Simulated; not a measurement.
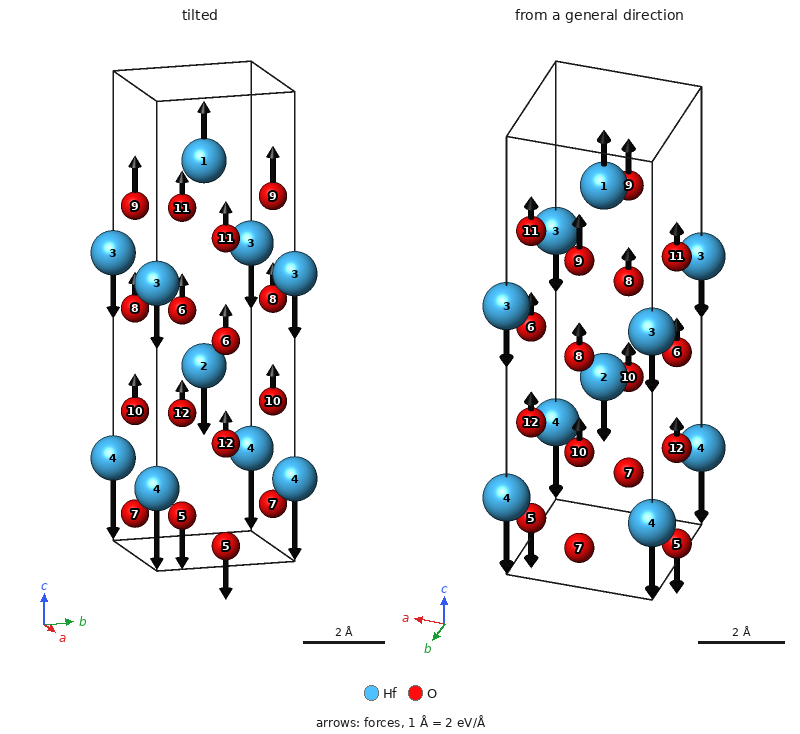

The image is a spheres-only drawing of a crystal, viewed slightly off an axis and from a general direction. The parallelepiped is the simulation cell. The arrows are the computed forces on the atoms.

System: HfO$_{2}$. The calculation: unnamed code, DFT r2SCAN, scalar-relativistic, plane waves, PAW, with a basis cut at 500 eV, Brillouin-zone sampling on a 6×6×3 mesh, Gaussian smearing of 0.05 eV, no spin polarisation.

Has this structure been optimised to equilibrium?

No. The atoms still feel forces of up to about 3.1 eV/Å, far above a usual threshold of 0.01 to 0.03 eV/Å.

Where is the maximum force, and how large is it?

Hf4, about 3.1 eV/Å.

The cell started as a structure listed in the Materials Project. The crystal was then opened or pressed together across a cut. It went into a calculation with the program.

Timing: the r2SCAN single point behind this (12 atoms in its input) took 40 s of wall time on 2 threads of virtual AMD Turin (Zen 5), with a peak memory of 0.96 GiB. The host was shared, so the time is rough. The program was a development build.
